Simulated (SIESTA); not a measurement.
**Energy of Al along an even scaling of the cell**

System: Al (P6₃/mmc, 2 atoms in the cell).
Method: Kohn-Sham DFT of a periodic cell, LDA, PseudoDojo 0.4 standard, converted to PSML, no spin polarisation (SIESTA 5.4.2).

The 7 runs differ only in the geometry, by an even scaling of the cell at fixed fractional positions. The structure derives from a Materials Project entry.

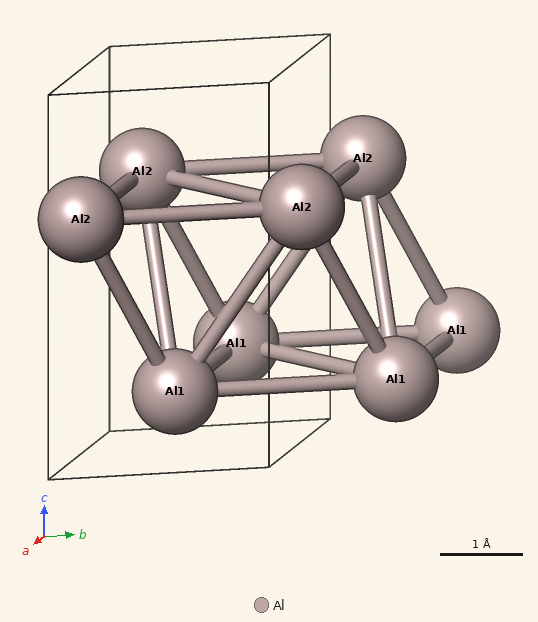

Figure 1. The structure of run 4 (ball-and-stick view of the cell of the calculation, repeated 2 × 2 × 1, seen slightly off an axis; atoms are numbered from 1 in the order of the input). An atom can appear more than once, as a periodic image.

## Input of run 4
```
SystemName                      Al
SystemLabel                     Al
NumberOfSpecies                 1
NumberOfAtoms                   2
%block ChemicalSpeciesLabel
  1  13 Al
%endblock ChemicalSpeciesLabel

LatticeConstant                 1.0 Ang
%block LatticeVectors
     2.8124553515     0.0000000000     0.0000000000
    -1.4062276757     2.4356577814     0.0000000000
     0.0000000000     0.0000000000     4.8668500000
%endblock LatticeVectors
AtomicCoordinatesFormat         Fractional
%block AtomicCoordinatesAndAtomicSpecies
     0.3333333333     0.6666666667     0.2500000000  1  Al
     0.6666666667     0.3333333333     0.7500000000  1  Al
%endblock AtomicCoordinatesAndAtomicSpecies

%block kgrid.MonkhorstPack
   11   0   0  0.0
    0  11   0  0.0
    0   0   6  0.0
%endblock kgrid.MonkhorstPack
XC.Functional                   LDA
XC.Authors                      PW92
PAO.BasisSize                   DZP
PAO.EnergyShift                 0.003 Ry
Mesh.Cutoff                     500 Ry
OccupationFunction              FD
ElectronicTemperature           0.05 eV
MaxSCFIterations                120
SCF.MustConverge                false
SCF.Mixer.Method                Pulay
SCF.Mixer.Weight                0.25
SCF.Mixer.History               8
SCF.DM.Tolerance                5.0e-05
SCF.H.Tolerance                 1.0e-03 eV
WriteForces                     true
Charge.Mulliken                 end
```

Command:
```bash
siesta < Al.fdf > Al.out 2>&1
```

Lattice vectors (Å) and fractional positions of run 4:
```
   2.812455    0.000000    0.000000
  -1.406228    2.435658    0.000000
   0.000000    0.000000    4.866850
Al  0.333333  0.666667  0.250000
Al  0.666667  0.333333  0.750000
```

Run 6 differs from it as follows:
```diff
-     2.8124553515     0.0000000000     0.0000000000
-    -1.4062276757     2.4356577814     0.0000000000
-     0.0000000000     0.0000000000     4.8668500000
+     2.8494655872     0.0000000000     0.0000000000
+    -1.4247327935     2.4677095857     0.0000000000
+     0.0000000000     0.0000000000     4.9308948445
```

## Results, with one run withheld

```tsv
run	volume per atom (Å³)	free energy per atom, from the lowest run given (meV)	pressure (GPa)
1	15.669	1.96	1.94
2	16.003	0.00	0.01
3	16.336	1.80	−1.67
4	16.669	6.89	−3.16
5	17.003	14.88	−4.46
6	17.336	?	?
7	17.670	38.17	−6.61
```

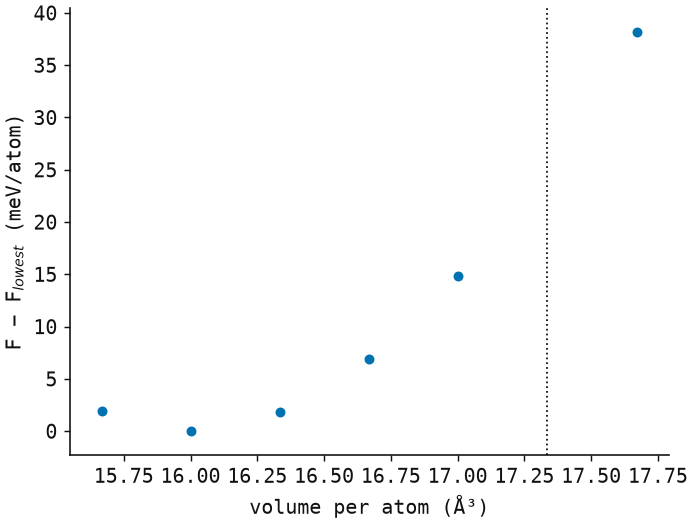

Figure 2. Free energy per atom of the runs given; the dotted line marks run 6.

Estimate the energy of run 6 from the others.

A cubic polynomial in V^(−2/3) (the Birch–Murnaghan form), fitted to the 6 runs given, misses them by at most 0.01 meV per atom. With x = V^(−2/3) − 0.15406 Å⁻², it reads F = 4.5079 − 2621.1 x + 3.7606e+05 x² + 1.5117e+06 x³ (meV per atom). At run 6 it gives 25.40 meV per atom, and the run itself gives 25.41. The slope of the fit gives a pressure −dF/dV of −5.62 GPa there, and the run prints −5.61 GPa. The fit has its minimum at 16.002 Å³ per atom, where V d²F/dV² gives 86.4 GPa. Cell shape and fractional positions are held, so this is the stiffness under even scaling; the relaxed bulk modulus wasn't computed.

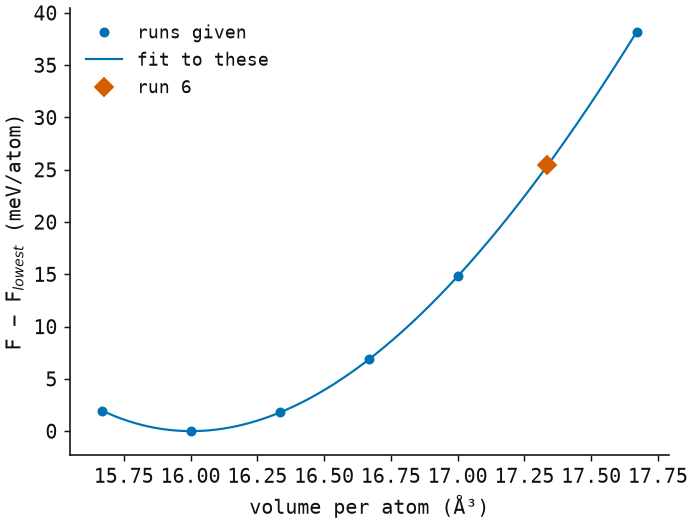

Figure 3. The fit and the withheld run.

## Some lines of the output (run 6)
```
[...]
outcell: Cell volume (Ang**3)        :     34.6723
stepf: Fermi-Dirac step function
siesta: Etot    =      -128.359388
siesta: FreeEng =      -128.364509
        iscf     Eharris(eV)        E_KS(eV)     FreeEng(eV)     dDmax    Ef(eV) dHmax(eV)
siesta: E_KS(eV) =             -128.3623
siesta: E_KS - E_eggbox =      -128.3623
siesta: Etot    =      -128.362347
siesta: FreeEng =      -128.367698
siesta:         Fermi =      -5.815426
siesta: Cell volume =         34.672344 Ang**3
    Orbital volume contribution        =           3.661247 eV
```

Notes: Points of doubt noted for this run: mulliken charges of long orbitals. With a small basis of atomic orbitals these values can differ much from converged plane-wave results.

Run times: 7 timed runs behind this (LDA single point; inputs of 2 atoms) took 60 to 81 s of wall time each (median 65 s), on one thread of Arm Neoverse V1. The hosts were shared with other jobs.
